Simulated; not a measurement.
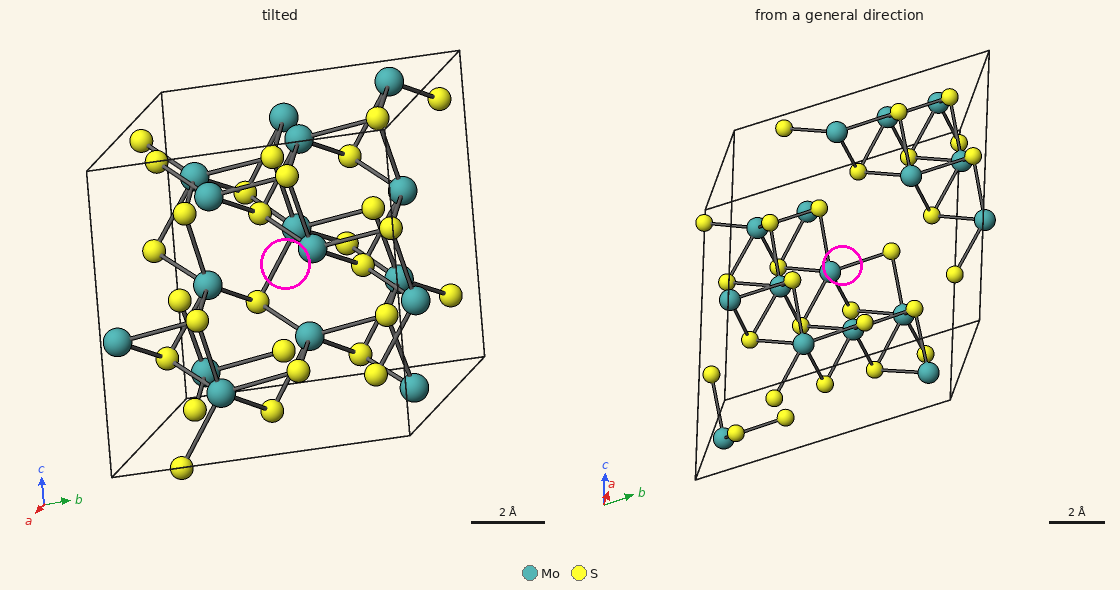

The figure gives a ball-and-stick picture of the atoms, viewed slightly off an axis and from a general direction. The edges of the supercell are marked. The host is MoS₂, in a cell of 39 sites, and the cell carries a charge of +2. A ring marks the defect's site.

**What kind of defect was put in?**

A sulfur vacancy. Around the empty site lie three Mo at about 2.4 Å.

The atoms were relaxed in the host's cell with the program, DFT PBE, scalar-relativistic, plane waves, PAW.

Run time: the PBE relaxation behind this (38 atoms in its input) took 41 s on 4 threads of Intel Xeon 6975P-C (Granite Rapids), with a peak memory of 2 GiB. The machine was shared with other jobs. The program was a development build.
